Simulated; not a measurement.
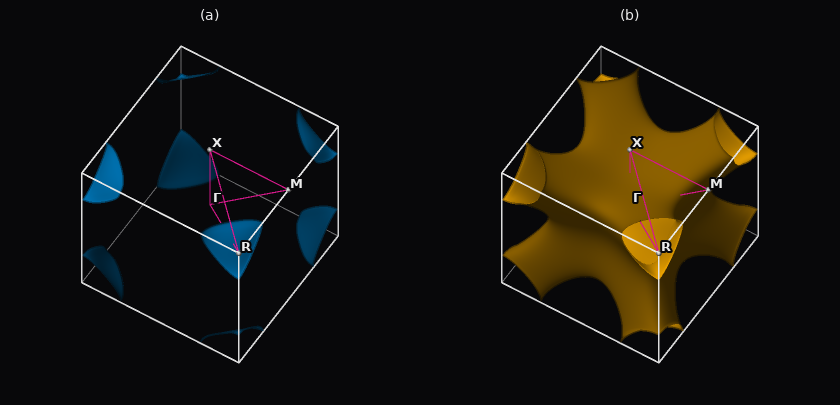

A computed Fermi surface in the first Brillouin zone. Each panel holds one band. The brighter face of a sheet looks towards empty states.

Q: Which lattice has this zone with these labels?

A: Simple cubic.

Q: What do the sheets look like?

A: Panel (a): one hole pocket centred at R (3.4 % of the zone).
Panel (b): a sheet that is open in all directions, neither an electron nor a hole pocket (the band is filled at M and X and empty at Γ and R).
A pocket cut by a face of the zone is counted once with the part on the opposite face.

The surface was computed for GaNi (space group Pm-3m, No. 221); other compounds with the same structure and electron count can look alike.

Level of theory: DFT PBE, scalar-relativistic, plane waves, PAW; levels and slopes on a dense k mesh at the converged density. Started with collinear moments, which vanished: the result is non-magnetic and both spins have the same bands. The levels come from a k mesh of 34×34×34 points. The geometry was not relaxed (residual pressure 5 GPa).

Necks and pockets thinner than about two mesh steps aren't resolved, so separate pockets may in truth be joined.

Cost: the run behind this (2 atoms in its input) took 62 s on one thread of Arm Neoverse V1, with a peak memory of 0.74 GiB. Launch command: `dft run input.yaml --threads 1 --pin off --max-ram 3072MiB --backend cpu --events-out ev --progress --plain --runs-dir out`. The host was shared, and the program was a development build.
